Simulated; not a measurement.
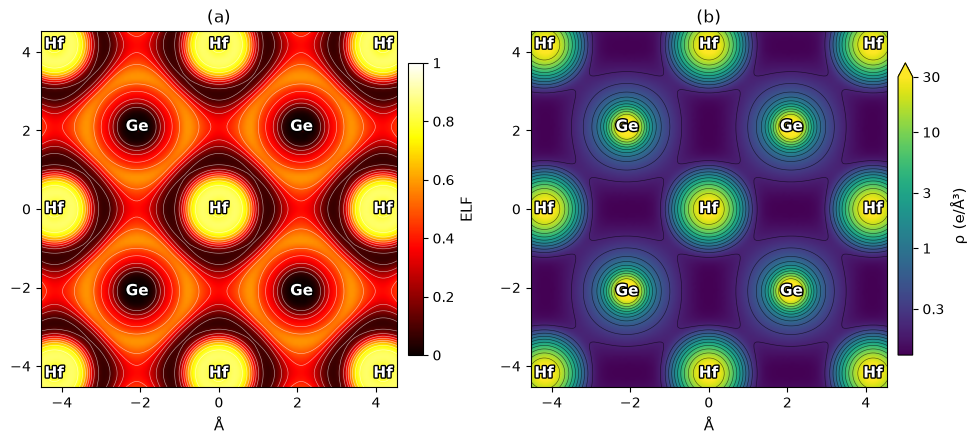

The picture shows: Hf3Ge. (a) electron localisation function; (b) valence charge density (pseudo) on the (001) plane of the conventional cell.

Space group I4/mmm; a structure from a database of computed crystals, not necessarily the ambient phase.

Method: Kohn-Sham DFT of a periodic cell, r2SCAN, built-in PAW.

Core electrons are frozen (PAW), and the valence fields are smoothed inside the atomic spheres.

**What does the map show?**

- The plane passes through Hf and Ge nuclei.
- Hf–Ge (2.96 Å): the density is about 0.22 e/Å³ at the midpoint; the ELF peaks at about 0.55 in the valence shell of Ge, 1.2 Å from its nucleus, and is about 0.30 at the midpoint.
- Between the atoms the lowest density in this plane is 0.12 e/Å³.
- The features right at Hf lie inside the PAW spheres, where the map follows smoothed inner orbitals and isn't to be read closely.

**Does the calculation make it a metal, or give it a gap?**

It has no gap at the Fermi level at this level of theory.

Cost: a run of the r2SCAN single point behind this (4 atoms in its input) took 62 s on 2 threads of Arm Neoverse N1, with a peak memory of 0.97 GiB. The command was `dft run input.yaml --threads 2 --pin off --max-ram 5632MiB --backend cpu --events-out ev --progress --plain --runs-dir out`. The host was shared, and the program was a development build.
